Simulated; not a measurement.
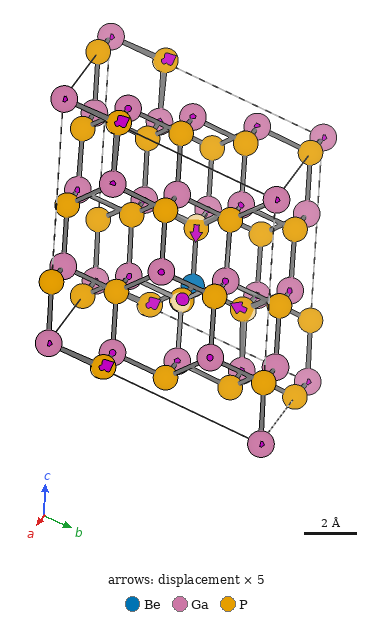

This is a relaxation of a defect cell of composition BeGa15P16. The starting structure is drawn faded, the final one solid; purple arrows show the displacements, magnified 5 times.

Style: ball-and-stick. Shown: the cell of the calculation, slightly off an axis.

Level of theory: DFT PBE, scalar-relativistic, plane waves, PAW. Set-up: plane-wave cutoff 420 eV; k-point mesh 2 × 2 × 2; occupations gaussian; smearing width 0.02 eV; mesh shifted by (0.5, 0.5, 0.5); collinear spin; atoms relaxed in a fixed cell; force threshold 0.03 eV/Å; at most 40 steps.

### Atoms of which element are displaced furthest, and by how much?

Phosphorus: up to 0.15 Å, against 0.04 Å for gallium.

### What did the optimiser do to the structure, and how much energy did it gain?

The largest moves, 0.15 Å, are those of P atoms. By element the largest moves are P 0.15 Å, Ga 0.04 Å. Be stays in place. The cell doesn't change. Near-neighbour distances that change, for instance: Be–P 2.384 → 2.238 Å, Ga–P 2.384 → 2.403 Å. Among the angles between lasting bonds that change: P–Ga–P 109.5° → 113.2°, Ga–P–Ga 109.5° → 106.3°, Be–P–Ga 109.5° → 112.5°. The energy falls by 0.351 eV per cell of the calculation in 1 accepted move (2 points after the start). Largest force component: 0.57 eV/Å at the start, 0.029 eV/Å at the end. 1 step only repeated the SCF at the same geometry. Cost: 95 s on 8 threads of Arm Neoverse N1, with other jobs on the host, peak memory 2.4 GiB.
